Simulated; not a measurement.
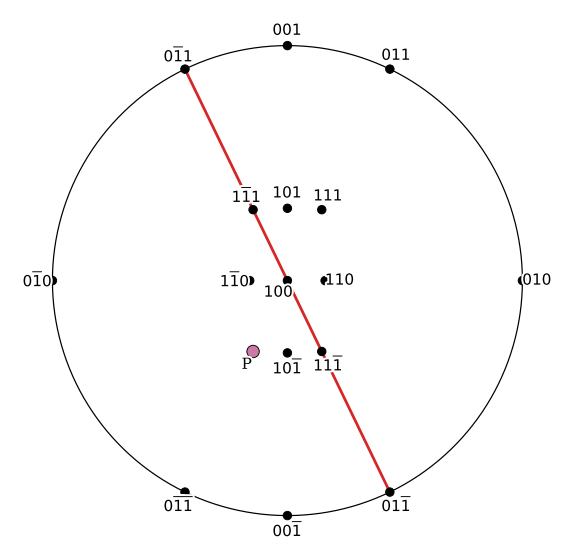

For Ga2S3, the geometry relaxed at fixed volume with the program, DFT r2SCAN, scalar-relativistic, plane waves, PAW: stereographic projection of plane normals (upper hemisphere) centred on (1 0 0). The drawing is computed from the coordinates (standard cell, symmetry found to 0.002 Å).

a = 3.698 Å, b = 11.230 Å, c = 5.440 Å, α = 90.00°, β = 90.00°, γ = 90.00°.

Index the pole marked P.

Answer. P is (1 −1 −1), 37.1° from the centre.

Which zone does the coloured great circle trace?

Answer. The zone [0 1 1]: its poles satisfy k + l = 0.

What is the angle between the normals of (1 0 −1) and (1 0 1), and what are their d_hkl = 1/|g|?

Answer. 68.4°; d = 3.058 Å and 3.058 Å.

Timing: the r2SCAN fixed-volume relaxation behind this (5 atoms in its input) took 3.3 min on one thread (processor not recorded). The program was a development build.
